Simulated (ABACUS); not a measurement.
**Electronic-structure run, with input and output: CuI (part 1 of 2)**

- system: CuI (F-43m, 2 atoms in the cell)
- method: Kohn-Sham DFT of a periodic cell, SCAN, SG15 ONCV 1.2 PBE, no spin polarisation (ABACUS 3.10.1)

The structure derives from an entry of the Crystallography Open Database. It belongs to a series of runs on one base structure; here: bands on the converged density.

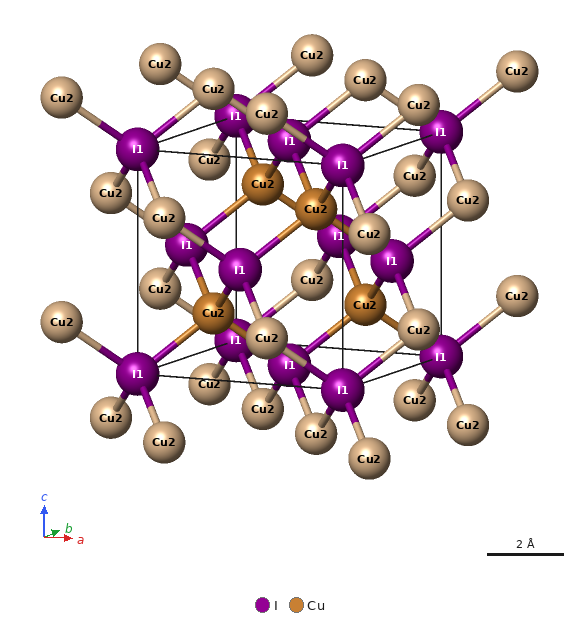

**Figure 1.** The structure as given in the input (ball-and-stick view of the cell 4 times as large as that of the calculation, set on its symmetry axes, seen slightly off an axis; neighbours outside the cell are drawn fainter; atoms are numbered from 1 in the order of the input).

## Input file
```
INPUT_PARAMETERS
suffix              CuI
calculation         nscf
basis_type          pw
pseudo_dir          ./
symmetry            -1
dft_functional      scan
ecutwfc             106.0
pseudo_rcut         10
nspin               1
nbands              28
ks_solver           dav
smearing_method     fd
smearing_sigma      0.00367493
scf_thr             1e-08
scf_nmax            100
mixing_type         broyden
mixing_beta         0.7
mixing_tau          1
init_chg            file
pw_diag_thr         1e-07
out_band            1
kpar                4
```

## File STRU
```
ATOMIC_SPECIES
I 126.9045 I_ONCV_PBE-1.2.upf
Cu 63.5460 Cu_ONCV_PBE-1.2.upf

LATTICE_CONSTANT
1.8897261246

LATTICE_VECTORS
0.0000000000 3.0315000000 3.0315000000
3.0315000000 0.0000000000 3.0315000000
3.0315000000 3.0315000000 0.0000000000

ATOMIC_POSITIONS
Direct

I
0.0
1
0.0000000000 0.0000000000 0.0000000000 1 1 1

Cu
0.0
1
0.7500000000 0.7500000000 0.7500000000 1 1 1
```

## File KPT
```
K_POINTS
12
Line
0.00000000 0.00000000 0.00000000 10 // G
0.50000000 0.00000000 0.50000000 10 // X
0.50000000 0.25000000 0.75000000 10 // W
0.37500000 0.37500000 0.75000000 10 // K
0.00000000 0.00000000 0.00000000 10 // G
0.50000000 0.50000000 0.50000000 10 // L
0.62500000 0.25000000 0.62500000 10 // U
0.50000000 0.25000000 0.75000000 10 // W
0.50000000 0.50000000 0.50000000 10 // L
0.37500000 0.37500000 0.75000000 1 // K
0.62500000 0.25000000 0.62500000 10 // U
0.50000000 0.00000000 0.50000000 1 // X
```

Hardware: 4 threads of AMD EPYC (Zen 4), 16 GiB of memory available, shared host.

Command:
```bash
OMP_NUM_THREADS=1 mpirun -np 4 abacus > log
```

## What the program printed
```
ABACUS v3.10.1

               Atomic-orbital Based Ab-initio Computation at UStc

 ------------------------------------------------------------------------------------

 READING GENERAL INFORMATION
                           global_out_dir = OUT.CuI/
                           global_in_card = INPUT
                               pseudo_dir = ./
                              orbital_dir =
                                    DSIZE = 4
                                    GSIZE = 1

 READING UNITCELL INFORMATION
                                    ntype = 2
                  lattice constant (Bohr) = 1.88973
              lattice constant (Angstrom) = 1

 READING ATOM TYPE 1
                               atom label = I
                      L=0, number of zeta = 1
                      L=1, number of zeta = 1
                      L=2, number of zeta = 1
             number of atom for this type = 1

 READING ATOM TYPE 2
                               atom label = Cu
                      L=0, number of zeta = 1
                      L=1, number of zeta = 1
                      L=2, number of zeta = 1
             number of atom for this type = 1

                        TOTAL ATOM NUMBER = 2
DIRECT COORDINATES
    atom                   x                   y                   z     mag                  vx                  vy                  vz
taud_I1            0.0000000000        0.0000000000        0.0000000000  0.0000        0.0000000000        0.0000000000        0.0000000000
taud_Cu1            0.7500000000        0.7500000000        0.7500000000  0.0000        0.0000000000        0.0000000000        0.0000000000

                          Volume (Bohr^3) = 376.01
                             Volume (A^3) = 55.7189

 Lattice vectors: (Cartesian coordinate: in unit of a_0)
                   +0             +3.0315             +3.0315
              +3.0315                  +0             +3.0315
              +3.0315             +3.0315                  +0
 Reciprocal vectors: (Cartesian coordinate: in unit of 2 pi/a_0)
            -0.164935           +0.164935           +0.164935
            +0.164935           -0.164935           +0.164935
            +0.164935           +0.164935           -0.164935
 The esolver type has been set to : ksdft_pw

                PAO radial cut off (Bohr) = 10

 Read in pseudopotential file is I_ONCV_PBE-1.2.upf
                     pseudopotential type = NC
          exchange-correlation functional = PBE
                 nonlocal core correction = 0
                        valence electrons = 17
                                     lmax = 2
                           number of zeta = 0
                     number of projectors = 6
                           L of projector = 0
                           L of projector = 0
                           L of projector = 1
                           L of projector = 1
                           L of projector = 2
                           L of projector = 2
 XC functional updated to : scan
          exchange-correlation functional = SCAN
                PAO radial cut off (Bohr) = 10

 Read in pseudopotential file is Cu_ONCV_PBE-1.2.upf
                     pseudopotential type = NC
          exchange-correlation functional = PBE
                 nonlocal core correction = 0
                        valence electrons = 19
                                     lmax = 2
                           number of zeta = 0
                     number of projectors = 6
                           L of projector = 0
                           L of projector = 0
                           L of projector = 1
                           L of projector = 1
                           L of projector = 2
                           L of projector = 2
 XC functional updated to : scan
          exchange-correlation functional = SCAN
     initial pseudo atomic orbital number = 0

 SETUP THE ELECTRONS NUMBER
             electron number of element I = 17
       total electron number of element I = 17
            electron number of element Cu = 19
      total electron number of element Cu = 19
            AUTOSET number of electrons:  = 36
                           occupied bands = 18
                                   NBANDS = 28
                                   NLOCAL = 18

%%%%%%%%%%%%%%%%%%%%%%%%%%%%%%%%%%%%%%%%%%%%%%%%%%%%%%%%%%%%%%%%%%%%%%%%%%%%%%%%%%%%%%%%%%%%%%%%%%%%%%%%%%
 Warning: the number of valence electrons in pseudopotential > 7 for I: [Kr] 4d10 5s2 5p5
 Warning: the number of valence electrons in pseudopotential > 11 for Cu: [Ar] 3d10 4s1
 Pseudopotentials with additional electrons can yield (more) accurate outcomes, but may be less efficient.
 If you're confident that your chosen pseudopotential is appropriate, you can safely ignore this warning.
%%%%%%%%%%%%%%%%%%%%%%%%%%%%%%%%%%%%%%%%%%%%%%%%%%%%%%%%%%%%%%%%%%%%%%%%%%%%%%%%%%%%%%%%%%%%%%%%%%%%%%%%%%

 SETUP THE PLANE WAVE BASIS
 energy cutoff for charge/potential (unit:Ry) = 424
            fft grid for charge/potential = [ 54, 54, 54 ]
                        fft grid division = [ 1, 1, 1 ]
        big fft grid for charge/potential = [ 54, 54, 54 ]
                                     nbxx = 157464
                                     nrxx = 157464

 SETUP PLANE WAVES FOR CHARGE/POTENTIAL
                    number of plane waves = 55369
                         number of sticks = 1915

 PARALLEL PW FOR CHARGE/POTENTIAL
     PROC   COLUMNS(POT)             PW
        1           1915          55369
 --------------- sum -------------------
        1           1915          55369
                            number of |g| = 472
                                  max |g| = 38.3025
                                  min |g| = 0

----------- Double Check Mixing Parameters Begin ------------
mixing_type: broyden
mixing_beta: 0.7
mixing_gg0: 1
mixing_gg0_min: 0.1
mixing_ndim: 8
----------- Double Check Mixing Parameters End ------------

 SETUP K-POINTS
                                    nspin = 1
                                   nkstot = 102
K-POINTS DIRECT COORDINATES
 KPOINTS    DIRECT_X    DIRECT_Y    DIRECT_Z  WEIGHT
       1  0.00000000  0.00000000  0.00000000  1.0000
       2  0.05000000  0.00000000  0.05000000  1.0000
       3  0.10000000  0.00000000  0.10000000  1.0000
       4  0.15000000  0.00000000  0.15000000  1.0000
       5  0.20000000  0.00000000  0.20000000  1.0000
       6  0.25000000  0.00000000  0.25000000  1.0000
       7  0.30000000  0.00000000  0.30000000  1.0000
       8  0.35000000  0.00000000  0.35000000  1.0000
       9  0.40000000  0.00000000  0.40000000  1.0000
      10  0.45000000  0.00000000  0.45000000  1.0000
      11  0.50000000  0.00000000  0.50000000  1.0000
      12  0.50000000  0.02500000  0.52500000  1.0000
      13  0.50000000  0.05000000  0.55000000  1.0000
      14  0.50000000  0.07500000  0.57500000  1.0000
      15  0.50000000  0.10000000  0.60000000  1.0000
      16  0.50000000  0.12500000  0.62500000  1.0000
      17  0.50000000  0.15000000  0.65000000  1.0000
      18  0.50000000  0.17500000  0.67500000  1.0000
      19  0.50000000  0.20000000  0.70000000  1.0000
      20  0.50000000  0.22500000  0.72500000  1.0000
      21  0.50000000  0.25000000  0.75000000  1.0000
      22  0.48750000  0.26250000  0.75000000  1.0000
      23  0.47500000  0.27500000  0.75000000  1.0000
      24  0.46250000  0.28750000  0.75000000  1.0000
      25  0.45000000  0.30000000  0.75000000  1.0000
      26  0.43750000  0.31250000  0.75000000  1.0000
      27  0.42500000  0.32500000  0.75000000  1.0000
      28  0.41250000  0.33750000  0.75000000  1.0000
      29  0.40000000  0.35000000  0.75000000  1.0000
      30  0.38750000  0.36250000  0.75000000  1.0000
[... 72 further k points ...]

           k-point number in this process = 26
       minimum distributed K point number = 25

[... K-POINTS CARTESIAN COORDINATES: 26 rows ...]

[... K-POINTS DIRECT COORDINATES: 26 rows ...]

 SETUP PLANE WAVES FOR WAVE FUNCTIONS
     energy cutoff for wavefunc (unit:Ry) = 106
              fft grid for wave functions = [ 54, 54, 54 ]
                    number of plane waves = 8291
                         number of sticks = 547

 PARALLEL PW FOR WAVE FUNCTIONS
     PROC   COLUMNS(POT)             PW
        1            547           8291
 --------------- sum -------------------
        1            547           8291

 SETUP NONLOCAL PSEUDOPOTENTIALS IN PLANE WAVE BASIS
 I non-local projectors:
 projector 1 L=0
 projector 2 L=0
 projector 3 L=1
 projector 4 L=1
 projector 5 L=2
 projector 6 L=2
 Cu non-local projectors:
 projector 1 L=0
 projector 2 L=0
 projector 3 L=1
 projector 4 L=1
 projector 5 L=2
 projector 6 L=2
      TOTAL NUMBER OF NONLOCAL PROJECTORS = 36

 Init Non-Local PseudoPotential table :
 Init Non-Local-Pseudopotential done.

                                     npwx = 6971

 -------------------------------------------
 NONSELF-CONSISTENT
 -------------------------------------------
                                 init_chg = file
 try to read charge from file
 Read in the charge density: OUT.CuI//CuI-CHARGE-DENSITY.restart
 try to read kinetic energy density from file
 Read in the kinetic energy density: OUT.CuI//CuI-TAU-DENSITY.restart

 PW ALGORITHM --------------- ION=   1  ELEC=   1--------------------------------

 k(1/102) Iter steps (avg)=13 threshold=1e-07

 k(2/102) Iter steps (avg)=13 threshold=1e-07

 k(3/102) Iter steps (avg)=13 threshold=1e-07
 k(4/102) Iter steps (avg)=13 threshold=1e-07

 k(5/102) Iter steps (avg)=13 threshold=1e-07
```
